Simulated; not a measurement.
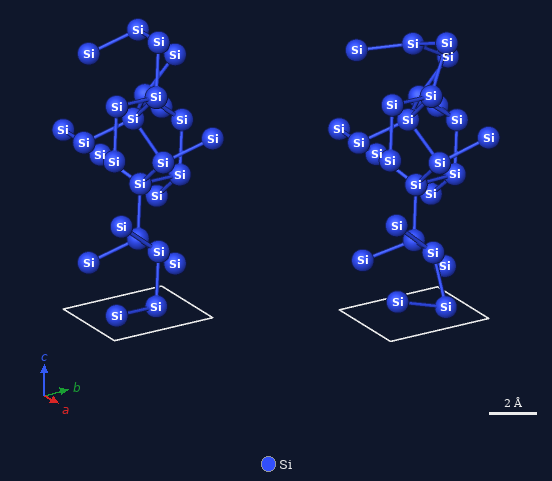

Two geometries of a slab of composition Si (cut from the Ia-3 phase), drawn at one scale. One is the start of a relaxation, the other its converged end. Style: ball-and-stick. Shown: the cell of the calculation, outlined in the plane, without the vacuum (origin shifted), slightly off an axis.

These are results of an electronic-structure code, DFT r2SCAN, scalar-relativistic, plane waves, PAW, not measurements. Settings: plane-wave cutoff 500 eV; k-point mesh 7 × 7 × 1; occupations gaussian; smearing width 0.1 eV; no spin polarisation; dipole correction; atoms relaxed in a fixed cell; force threshold 0.02 eV/Å; at most 60 steps.

Q: Which geometry has the lower energy?

A: The right one is the relaxed one. Case: (1 1 0) slab, atoms relaxed. The slab is the (1 1 0) face of Si. Over 9 geometry steps the energy falls by 1.718 eV per cell of the calculation. The largest force component goes from 1 to 0.0055 eV/Å. The largest moves relative to the structure's centre, 0.75 Å, are those of Si atoms. The cell stays as it was. Some distances before and after: Si–Si 3.583 → 2.712 Å, Si–Si 3.583 → 2.804 Å, Si–Si 2.319 → 2.395 Å, Si–Si 2.394 → 2.469 Å. Bond angles that change, for instance: Si–Si–Si 99.0° → 128.4°, Si–Si–Si 99.0° → 70.9°, Si–Si–Si 117.6° → 100.0°.

Timing: the r2SCAN relaxation behind this (22 atoms in its input) took 38 min of wall time on 2 threads of Arm Neoverse V1, with a peak memory of 3.6 GiB. Launch command: `dft run input.yaml --threads 2 --pin off --max-ram 5120MiB --backend cpu --events-out ev --progress --plain --runs-dir out`. The host was shared, so the time is rough. The program was a development build.
